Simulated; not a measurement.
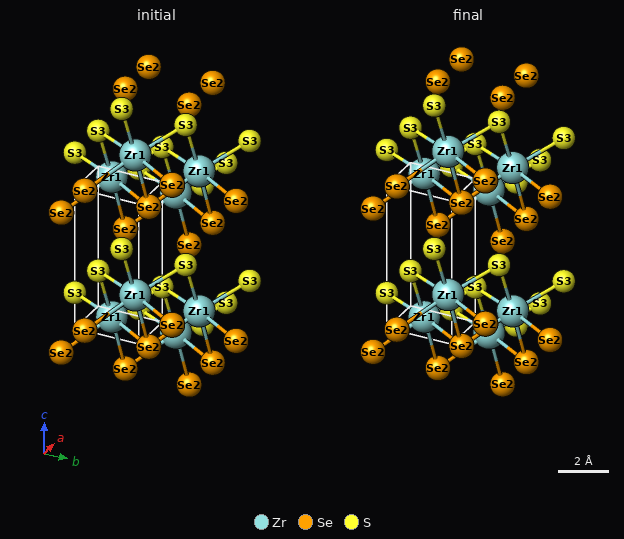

The structure of a crystal of ZrSeS (built on the database structure type) before (left) and after (right) a relaxation, at one scale.

A ball-and-stick model of the cell of the calculation, repeated 2 × 2 × 2 with one cell outlined, seen from a free direction.

All numbers below come from DFT, r2SCAN+rVV10, plane waves, PAW.

The input:
```yaml
crystal:
  lattice:
    - [3.6857623727, 0.0, 0.0]
    - [-1.8428811863, 3.1919638471, 0.0]
    - [0.0, 0.0, 5.887857282]
  atoms:
    - { symbol: Zr, position: [0.6666666667, 0.3333333333, 0.0135983835] }
    - { symbol: Se, position: [0.3333333333, 0.6666666667, 0.7338587015] }
    - { symbol: S, position: [0.0, 0.0, 0.252542925] }
kpoints:
  mp_grid: { grid: [12, 12, 4] }
hamiltonian:
  xc: r2scan
  dispersion: rvv10
scf:
  occupations: { method: fermi_dirac, width: 0.02 }
relax:
  f_tol: 0.005
  cell: {}
```

Command:
```bash
dft run input.yaml --threads 2 --pin off --max-ram 2211MiB --backend cpu --events-out ev --progress --plain --runs-dir out
```

What changed between the two?

After 4 accepted moves (6 points after the start) the energy has fallen by 20.4 meV per cell of the calculation. Largest force component: 0.18 eV/Å at the start, 0.0014 eV/Å at the end. Pressure: 1.52 GPa at the start and 0.00 GPa at the end. The line search rejected the trial step at point 1 of the run, counted from 0. The SCF was repeated once at an unchanged geometry on a basis and grid sized afresh for the cell, which shifted the energy by 0.7 meV per cell of the calculation at most. The atom that moves furthest relative to the cell is Se2 (0.062 Å along +c). By element the largest moves are Se 0.062 Å, S 0.057 Å, Zr 0.005 Å. Cell: a = b 3.686 → 3.731 Å (+1.2 %), c 5.888 → 6.027 Å (+2.4 %). Volume +4.9 %. Near-neighbour distances that change, for instance: Zr1–S3 2.551 → 2.563 Å. The space group stays P3m1 (No. 156). Cost: 76 s on 2 threads of Arm Neoverse V2, on a shared host, peak memory 0.63 GiB.
